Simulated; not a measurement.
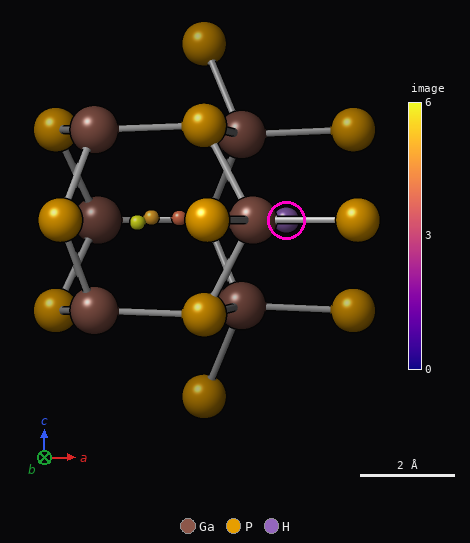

NEB run on a defect cell of composition Ga₆P₆H (cell charge −1) (13 atoms in the cell). Images are numbered from 0 (start) to 6 (end). The start is drawn whole; smaller spheres mark the moving atoms (H) in the later images, joined by lines and coloured by the number of the image. Style: ball-and-stick. Shown: the atoms within 4.6 Å of the middle of the path, along the b axis. The moving atom is ringed, with any periodic copies. Bonds to atoms that aren't drawn are left out.

All numbers below come from an electronic-structure code, DFT PBE, scalar-relativistic, plane waves, PAW. Settings: plane-wave cutoff 420 eV; k-point mesh 2 × 3 × 3; Gaussian smearing 0.02 eV; 5 movable images; climbing image.

Q: What moves, how far, and at what cost in energy?

A: The H atom travels furthest, 3.20 Å from end to end, along −a, on a path that bends up to 0.13 Å away from the straight line. At the highest image its nearest neighbour (Ga) is 2.21 Å away, against 1.70 Å at the start, and the surrounding atoms stand up to 0.27 Å off the mean of their end positions. The barrier is about 1.01 eV in both directions, with image 3 at the top; the ends have the same energy. The band converged in 7 iterations, with a climbing image at the top.

Limits of the set-up: the periodic images lie only 6.4 Å apart, so the values are limited by the cell's size; the cell is charged, on a uniform background, and energies carry no finite-size correction.

Cost: 3 min on 4 threads of Arm Neoverse V2, on a shared host, peak memory 1.3 GiB.
